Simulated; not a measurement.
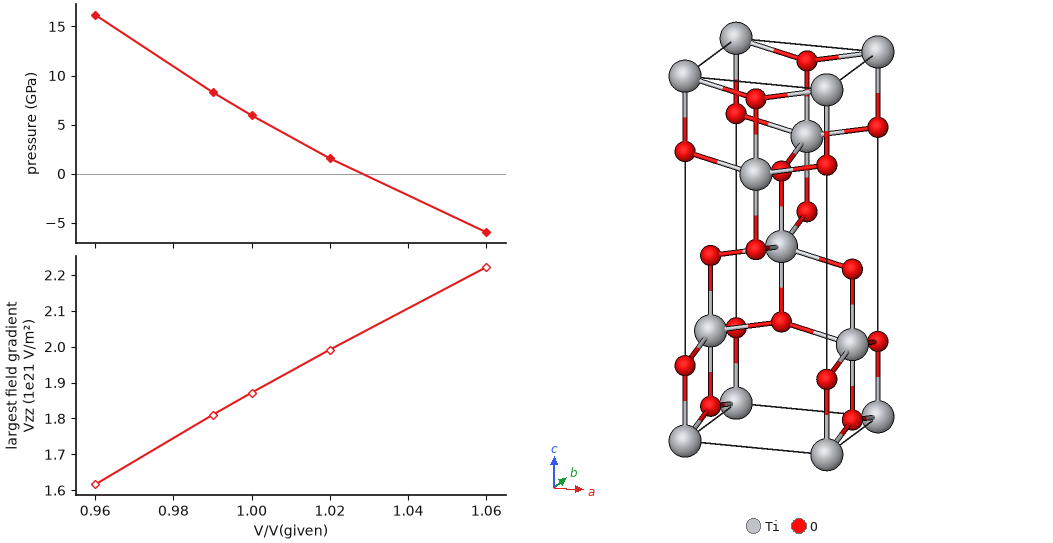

The figure shows the pressure and largest field gradient Vzz against V/V(given) for TiO₂, space group I4_1/amd (No. 141). The conventional cell is drawn beside the plot.

Structure:
```xyz
6
Lattice="-1.8925 1.8925 4.7570 1.8925 -1.8925 4.7570 1.8925 1.8925 -4.7570" Properties=species:S:1:pos:R:3 pbc="T T T"
Ti    0.0000    0.0000    0.0000
Ti    0.0000    1.8925    2.3785
O     0.0000    0.0000    1.9656
O     0.0000    1.8925    4.3441
O     0.0000    1.8925    0.4129
O     0.0000    0.0000    7.5484
```

Calculation: periodic Kohn-Sham DFT of a crystal at fixed atoms, scaled to the stated factor times the given cell; pressure positive in compression. Level: PBE.

- method: frozen-core PAW
- relativity: scalar
- k mesh: 13×13×13
- occupations: Fermi–Dirac
- smearing width: 0.08 eV
- wave cutoff: 420 eV
- PAW set: soft_2

V(given) is 11.36 Å³/atom.

What does the pressure do across the range?

It falls from 16.2 GPa at V/V(given) 0.96 to −6.0 GPa at 1.06, and changes sign near 1.03.

Read off the course of the largest field gradient Vzz.

It rises from 1.616 1e21 V/m² at V/V(given) 0.96 to 2.222 1e21 V/m² at 1.06.

What does the calculation give for the volume at zero pressure from a fit of the pressures?

11.7 Å³/atom.

Keep in mind: the atomic fractions, and in a volume scan the shape, are frozen while scaling, which makes layered, chain and framework solids too stiff.

Timing: 5 timed runs behind this (inputs of 6 atoms) needed 8.7 to 39 s of wall time each (median 12 s), on 2 threads of Arm Neoverse V2 or Intel Xeon Platinum 8375C (Ice Lake). Launch command: `dft run input.yaml --threads 2 --pin off --max-ram 6144MiB --backend cpu --events-out ev --progress --plain --runs-dir out`. The hosts were shared, and the program was a development build.
